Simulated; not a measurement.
Run report: Si13O24, geometry relaxation (part 2 of 3)

Si13O24 (defect cell, 37 atoms in the cell); DFT PBE, scalar-relativistic, plane waves, PAW, PAW set soft_1, no spin polarisation; cutoff 420 eV, 2×2×1 k-mesh, Fermi–Dirac smearing of 0.05 eV. The structure derives from an entry of the Crystallography Open Database. It belongs to a series of runs on one base structure; here: end point B relaxed.

## Output, continued
```
relax step  11: F+E_penalty+E_count = -21919.06379346 eV  Δ(F+E_penalty+E_count) = -1.231e-1 eV  max|allowed force component| = 5.482e-1 eV/Å  Δτ_max = 0.2000 Å  (6 SCF iters, dr2 threshold 5.39e-5 eV, accepted)
preconditioner: auto → Resta (q_TF=auto, 2.375 Å⁻¹)  ε∞=3.2  [insulator: Δε(μ)=1.923 eV  Ē_g=16.397 eV  σ=0.050 eV  W_gap=1.00  n_scr=102 (ndim 8)  ℏωp=24.5 eV  f_vac=0.075  D(μ)=0.00/eV (n_scr^D=0)  ε∞_Penn≈3.2]
relax step  12: F+E_penalty+E_count = -21919.14428345 eV  Δ(F+E_penalty+E_count) = -8.049e-2 eV  max|allowed force component| = 5.058e-1 eV/Å  Δτ_max = 0.2000 Å  (6 SCF iters, dr2 threshold 6.69e-5 eV, accepted)
preconditioner: auto → Resta (q_TF=auto, 2.375 Å⁻¹)  ε∞=3.2  [insulator: Δε(μ)=1.857 eV  Ē_g=16.354 eV  σ=0.050 eV  W_gap=1.00  n_scr=102 (ndim 8)  ℏωp=24.5 eV  f_vac=0.074  D(μ)=0.00/eV (n_scr^D=0)  ε∞_Penn≈3.2]
  Residual-converged pass: ⟨swp⟩=1.0  Hψ=556  notcnv=0  max |occ|·‖R‖ = 6.9e-9 eV (tolerance 1.0e-8 eV)  dr2=2.26e-5  dr2_onsite=3.70e-7  max |Δocc| = 3.5e-20
relax step  13: F+E_penalty+E_count = -21919.21783115 eV  Δ(F+E_penalty+E_count) = -7.355e-2 eV  max|allowed force component| = 2.738e-1 eV/Å  Δτ_max = 0.1657 Å  (5 SCF iters, dr2 threshold 1.00e-4 eV, accepted)
preconditioner: auto → Resta (q_TF=auto, 2.375 Å⁻¹)  ε∞=3.2  [insulator: Δε(μ)=1.943 eV  Ē_g=16.409 eV  σ=0.050 eV  W_gap=1.00  n_scr=102 (ndim 8)  ℏωp=24.5 eV  f_vac=0.076  D(μ)=0.00/eV (n_scr^D=0)  ε∞_Penn≈3.2]
relax step  14: F+E_penalty+E_count = -21919.26635725 eV  Δ(F+E_penalty+E_count) = -4.853e-2 eV  max|allowed force component| = 1.975e-1 eV/Å  Δτ_max = 0.2000 Å  (6 SCF iters, dr2 threshold 2.20e-5 eV, accepted)
preconditioner: auto → Resta (q_TF=auto, 2.375 Å⁻¹)  ε∞=3.2  [insulator: Δε(μ)=1.919 eV  Ē_g=16.400 eV  σ=0.050 eV  W_gap=1.00  n_scr=102 (ndim 8)  ℏωp=24.5 eV  f_vac=0.076  D(μ)=0.00/eV (n_scr^D=0)  ε∞_Penn≈3.2]
relax step  15: F+E_penalty+E_count = -21919.28619247 eV  Δ(F+E_penalty+E_count) = -1.984e-2 eV  max|allowed force component| = 1.404e-1 eV/Å  Δτ_max = 0.0752 Å  (6 SCF iters, dr2 threshold 1.14e-5 eV, accepted)
preconditioner: auto → Resta (q_TF=auto, 2.375 Å⁻¹)  ε∞=3.2  [insulator: Δε(μ)=1.927 eV  Ē_g=16.400 eV  σ=0.050 eV  W_gap=1.00  n_scr=102 (ndim 8)  ℏωp=24.5 eV  f_vac=0.075  D(μ)=0.00/eV (n_scr^D=0)  ε∞_Penn≈3.2]
relax step  16: F+E_penalty+E_count = -21919.28185258 eV  Δ(F+E_penalty+E_count) = +4.340e-3 eV  max|allowed force component| = 2.024e-1 eV/Å  Δτ_max = 0.0830 Å  (6 SCF iters, dr2 threshold 9.98e-6 eV, rejected (line search))
preconditioner: auto → Resta (q_TF=auto, 2.375 Å⁻¹)  ε∞=3.2  [insulator: Δε(μ)=1.912 eV  Ē_g=16.396 eV  σ=0.050 eV  W_gap=1.00  n_scr=102 (ndim 8)  ℏωp=24.5 eV  f_vac=0.076  D(μ)=0.00/eV (n_scr^D=0)  ε∞_Penn≈3.2]
relax step  17: F+E_penalty+E_count = -21919.29308485 eV  Δ(F+E_penalty+E_count) = -6.892e-3 eV  max|allowed force component| = 3.244e-2 eV/Å  Δτ_max = 0.0290 Å  (8 SCF iters, accepted)
preconditioner: auto → Resta (q_TF=auto, 2.375 Å⁻¹)  ε∞=3.2  [insulator: Δε(μ)=1.925 eV  Ē_g=16.397 eV  σ=0.050 eV  W_gap=1.00  n_scr=102 (ndim 8)  ℏωp=24.5 eV  f_vac=0.076  D(μ)=0.00/eV (n_scr^D=0)  ε∞_Penn≈3.2]
relax step  18: F+E_penalty+E_count = -21919.29363595 eV  Δ(F+E_penalty+E_count) = -5.511e-4 eV  max|allowed force component| = 2.226e-2 eV/Å  Δτ_max = 0.0215 Å  (7 SCF iters, accepted)
```

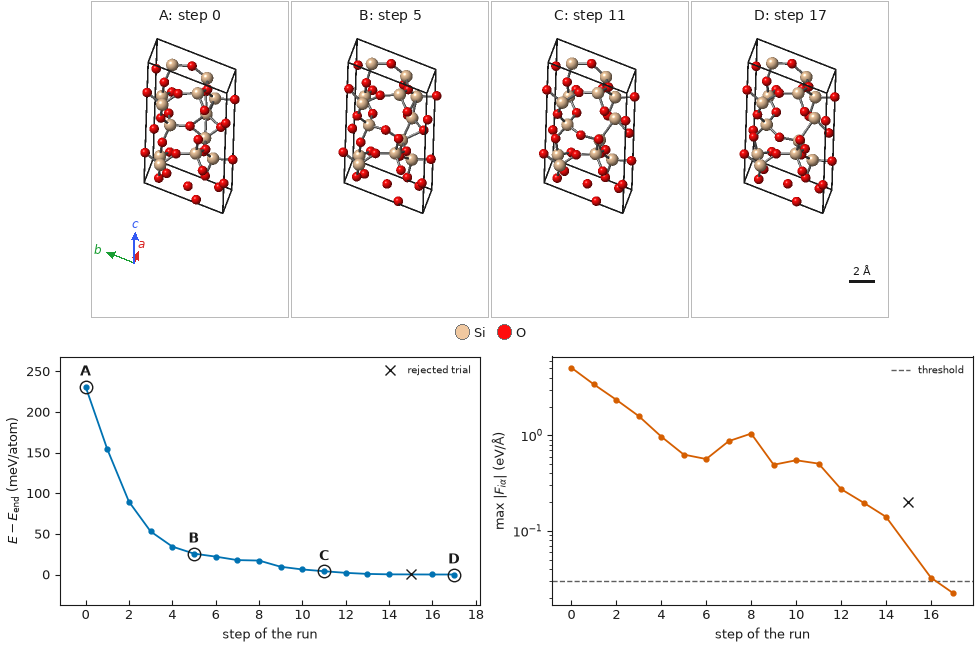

**Figure 1.** Frames of the relaxation (ball-and-stick view of the cell of the calculation (origin shifted), seen at an oblique angle) above the curves, on which the letters mark them (the first geometry is step 0 here and step 1 in the log).

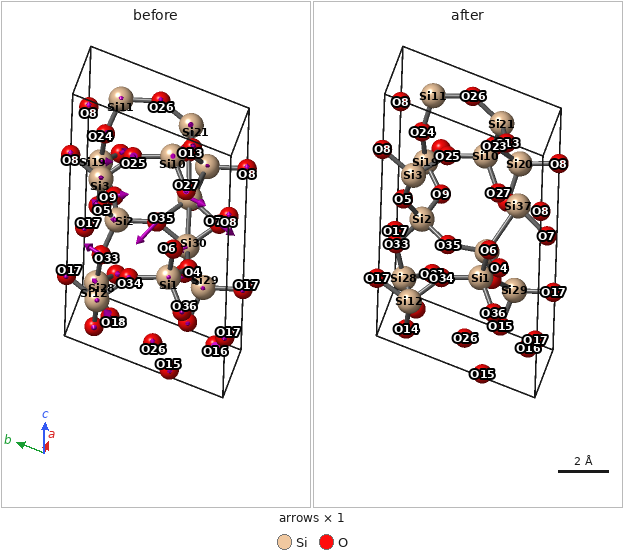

**Figure 2.** Before (left) and after (right) the relaxation, at one scale (ball-and-stick view of the cell of the calculation (origin shifted), seen at an oblique angle). The pink arrows give the displacements, at true length. After 17 geometry steps the energy has fallen by 231 meV per atom. Largest force component: 5.1 eV/Å at the start, 0.022 eV/Å at the end. The line search rejected the trial step at point 15 (counted from 0) and went back. The largest move is that of O35, 1.28 Å. By element the largest moves are O 1.28 Å, Si 0.98 Å. The cell doesn't change. Distances before and after: O35–Si37 1.955 → 3.324 Å, O23–Si37 1.916 → 2.981 Å, O7–Si30 1.576 → 2.529 Å, Si20–Si37 2.275 → 2.999 Å. Near contacts open: O23–Si37 (1.92 → 2.98 Å), O35–Si37 (1.96 → 3.32 Å), O6–Si37 (2.06 → 2.64 Å), O7–Si30 (1.58 → 2.53 Å). Among the angles that change: O35–Si30–Si37 58.5° → 114.9°, O4–Si30–Si37 151.9° → 109.3°, O7–Si37–Si30 43.9° → 77.0°. (Atoms are counted from 1 in the order of the input.)

```
NSCF: frozen V_eff on 4 k-points
the band table was solved once a step of the walk had ended and its energy, with any forces and stress, was formed, with the checks that follow a solve (3190 applications of the Hamiltonian). They found nothing against the state; the energy, forces and stress were not computed again (output.eigenvalues in the input reference)
Free energy (F): -21919.293636 eV
Harris-Foulkes:  -21919.293636 eV  (|F-HF|=1.06e-8)
Internal energy: -21919.293636 eV  (E = F + TS)
E sigma→0 (E₀):  -21919.293636 eV
Fermi energy:    7.021313 eV
--- Per-component energies (eV) ---
  E_band       = -696.587540
  E_kinetic    = 4710.223089
  E_local      = -11373.539416  (includes V_loc(G=0)·N_el)
  E_nonlocal   = 1545.194924
  E_hartree    = 4177.713983
  E_xc         = -2471.758017
  E_vxc        = -2839.498445  (∫ρ·V_xc dr)
  E_paw        = -10582.150197  (= ΣΔE_a)
  E_vpaw       = -1094.416817  (= ΣTr[D̂ρ^β])
  E_aug_tail   = 0.019877  (compensation charges beyond the density's cutoff)
  E_ewald      = -7924.997879
  E_smearing   = -0.000000  (= −TS)
  E_closure    = 0.000000  (closes the sum)
  Σ components = -21919.293636   (vs F -21919.293636, Δ=0.00e0)
--- Forces (eV/Å), atoms counted from 1 ---
  atom   1  Si    -0.00452389    -0.00524057     0.00588368
  atom   2  Si     0.01215565    -0.00163506     0.01421791
  atom   3  Si    -0.00939225    -0.00344933    -0.00352923
  atom   4  O      0.00379663     0.00402013     0.00212621
  atom   5  O     -0.00583543    -0.00090869     0.00122628
  atom   6  O      0.00183643     0.00173603    -0.00762181
  atom   7  O      0.01542472    -0.00830850     0.01759629
  atom   8  O      0.00891623    -0.00318831    -0.00208055
  atom   9  O     -0.00531480     0.00339157    -0.00715668
  atom  10  Si     0.00538055     0.00673689     0.00130278
  atom  11  Si    -0.00026120    -0.00207359    -0.00875767
  atom  12  Si    -0.00130469     0.00600349     0.00300033
  atom  13  O     -0.00098987     0.00453031     0.00504534
  atom  14  O      0.00254508     0.00046358    -0.00083584
  atom  15  O     -0.00016635    -0.00475155    -0.00529919
  atom  16  O      0.00076252    -0.00365468     0.00372254
  atom  17  O      0.00171329    -0.00038480    -0.00028833
  atom  18  O     -0.00492630    -0.00918062    -0.00493709
  atom  19  Si     0.02081313    -0.00695916     0.00933609
  atom  20  Si    -0.00536148    -0.00148938     0.00847163
  atom  21  Si     0.01371610     0.00857591    -0.00621864
  atom  22  O     -0.00981076     0.00606316    -0.00021990
  atom  23  O      0.00123056     0.00862942    -0.00482631
  atom  24  O      0.00124892     0.00411662    -0.00247488
[...]
  atom  25  O      0.00029740    -0.00307839    -0.00035621
  atom  26  O     -0.00322217     0.00675947     0.00295556
  atom  27  O     -0.00350534    -0.00166087     0.00150982
  atom  28  Si    -0.00433440    -0.00204456    -0.00392473
  atom  29  Si     0.00110834     0.00254013    -0.00282751
  atom  30  Si    -0.02225997    -0.01300659    -0.00685379
  atom  31  O      0.00196577     0.00093931     0.00280258
  atom  32  O     -0.00187149    -0.00445078    -0.00002462
  atom  33  O      0.00129635     0.00063021    -0.00415269
  atom  34  O      0.00210646    -0.00274063     0.00331892
  atom  35  O     -0.00062968     0.00624167     0.00094462
  atom  36  O     -0.00182825     0.00270487     0.00069880
  atom  37  Si    -0.01076508     0.00413712    -0.01178610
  max |Σ_I F_I| component: 1.38e-5 eV/Å
--- Band table (eV) ---
  k-point 0: bands = ["-16.3419", "-15.8146", "-15.7215", "-15.6752", "-15.3854", "-15.3680", "-15.1867", "-14.9248", "-14.8268", "-14.7807", "-14.7359", "-14.5472", "-14.3833", "-14.2845", "-14.2698", "-14.2267", "-14.2117", "-14.1614", "-14.1564", "-14.1485", "-14.0740", "-14.0293", "-13.8821", "-13.8566", "-5.1680", "-5.1080", "-5.0681", "-4.9321", "-4.8237", "-4.1356", "-4.0493", "-3.9301", "-3.1805", "-3.1710", "-3.0247", "-2.5405", "-2.3634", "-2.2849", "-2.2264", "-2.2065", "-2.0787", "-1.9710", "-1.9468", "-1.8925", "-1.6649", "-1.5387", "-1.5167", "-1.4255", "-0.7294", "-0.2339", "-0.1951", "-0.1613", "-0.1223", "-0.0669", "0.1419", "0.2152", "0.2601", "0.3152", "0.3577", "0.5085", "0.5952", "0.6841", "0.8127", "0.8763", "0.9626", "1.0474", "1.1261", "1.1971", "1.3430", "1.3679", "1.4543", "1.5017", "1.5712", "1.6877", "1.7327", "1.7673", "1.8326", "1.8617", "1.9438", "1.9678", "2.0108", "2.0649", "2.1390", "2.1794", "2.1949", "2.2652", "2.4092", "2.4390", "2.5025", "2.6253", "2.6915", "2.7620", "2.8002", "2.8393", "2.9751", "3.2026", "3.2430", "6.0398", "8.0463", "9.1016", "10.1340", "10.8996", "11.2252", "11.5203", "11.7122", "11.8380", "11.9389", "12.1183", "12.2226", "12.3183", "12.4341", "12.5721", "12.6319", "12.7579", "12.8532", "12.9901", "13.1296", "13.2209", "13.2640", "13.3947", "13.4038", "13.5233", "13.6252", "13.8503", "13.9362", "14.0413", "14.0556", "14.1646", "14.2751", "14.4124", "14.4789", "14.5308", "14.6773", "14.8604", "14.9042"]
  k-point 1: bands = ["-16.0959", "-16.0437", "-15.8107", "-15.6287", "-15.4068", "-15.3103", "-15.2411", "-15.1827", "-14.8414", "-14.6613", "-14.5945", "-14.5431", "-14.3409", "-14.2890", "-14.2642", "-14.2329", "-14.2190", "-14.1735", "-14.1526", "-14.1156", "-14.0533", "-14.0127", "-13.9170", "-13.8347", "-5.5096", "-5.3825", "-5.1303", "-4.8496", "-4.2302", "-4.1235", "-3.9821", "-3.9339", "-3.2247", "-2.9616", "-2.7671", "-2.6795", "-2.5109", "-2.4059", "-2.3455", "-2.2213", "-2.1349", "-2.0598", "-1.9667", "-1.8652", "-1.6661", "-1.5467", "-1.5151", "-1.3010", "-0.4388", "-0.3867", "-0.2673", "-0.2351", "-0.1342", "0.0253", "0.0699", "0.2090", "0.2616", "0.3817", "0.3858", "0.5454", "0.6270", "0.6668", "0.7316", "0.8837", "0.9487", "1.0094", "1.0761", "1.2552", "1.3302", "1.3832", "1.4229", "1.5758", "1.6063", "1.6370", "1.6951", "1.7976", "1.8278", "1.8448", "1.9004", "1.9478", "2.0152", "2.0617", "2.1080", "2.1590", "2.1745", "2.2365", "2.3761", "2.4729", "2.5373", "2.6504", "2.6996", "2.7150", "2.8616", "2.9191", "2.9916", "3.0716", "3.3817", "6.0219", "8.0914", "9.4335", "10.4797", "10.6382", "11.2061", "11.4722", "11.6401", "11.7703", "11.9509", "12.0730", "12.0834", "12.1595", "12.2762", "12.4939", "12.6894", "12.8045", "12.8237", "12.9621", "13.0323", "13.0976", "13.1709", "13.4056", "13.5583", "13.6018", "13.6638", "13.7419", "13.8323", "13.8814", "13.9632", "14.1096", "14.3068", "14.4694", "14.4840", "14.6314", "14.6878", "14.8018", "14.9128"]
  k-point 2: bands = ["-16.0848", "-16.0411", "-15.7791", "-15.6635", "-15.4001", "-15.3515", "-15.3054", "-15.1225", "-14.8902", "-14.6801", "-14.5414", "-14.4182", "-14.3621", "-14.3013", "-14.2582", "-14.2298", "-14.2117", "-14.1787", "-14.1508", "-14.1264", "-14.0557", "-14.0287", "-13.9113", "-13.8711", "-5.4977", "-5.4055", "-5.1555", "-4.8732", "-4.3051", "-4.1621", "-3.9890", "-3.8199", "-3.3068", "-2.8604", "-2.7570", "-2.6892", "-2.5212", "-2.3208", "-2.2739", "-2.2307", "-2.1213", "-1.9912", "-1.9629", "-1.8851", "-1.6609", "-1.5903", "-1.5127", "-1.3228", "-0.7327", "-0.2411", "-0.2071", "-0.1262", "-0.0845", "0.0439", "0.1971", "0.2203", "0.3636", "0.4032", "0.4244", "0.4822", "0.6282", "0.6779", "0.7369", "0.9175", "0.9550", "0.9788", "1.0673", "1.1086", "1.2210", "1.2993", "1.3737", "1.4348", "1.5942", "1.6409", "1.6785", "1.7143", "1.7858", "1.8522", "1.8880", "1.9286", "2.0137", "2.0637", "2.1463", "2.1910", "2.2109", "2.3316", "2.4139", "2.4596", "2.5140", "2.5540", "2.6061", "2.7353", "2.8373", "2.9361", "3.0634", "3.1431", "3.3491", "6.0279", "7.9655", "9.8650", "10.4598", "10.5948", "11.0720", "11.4774", "11.6635", "11.8314", "11.8804", "12.1200", "12.2778", "12.3450", "12.3901", "12.5261", "12.5821", "12.7915", "12.8320", "12.8909", "13.1116", "13.1549", "13.2341", "13.3186", "13.3756", "13.5315", "13.6489", "13.7737", "13.9136", "13.9892", "14.0613", "14.1420", "14.2170", "14.2803", "14.4345", "14.6281", "14.7018", "14.8389", "14.8681"]
```

Time and hardware: the PBE relaxation behind this (37 atoms in its input) took 2.7 min of wall time on 2 threads of Arm Neoverse V1, with a peak memory of 0.99 GiB. Command: `dft run input.yaml --threads 2 --pin off --max-ram 5120MiB --backend cpu --events-out ev --progress --plain --runs-dir out`. The host was shared, and the program was a development build.
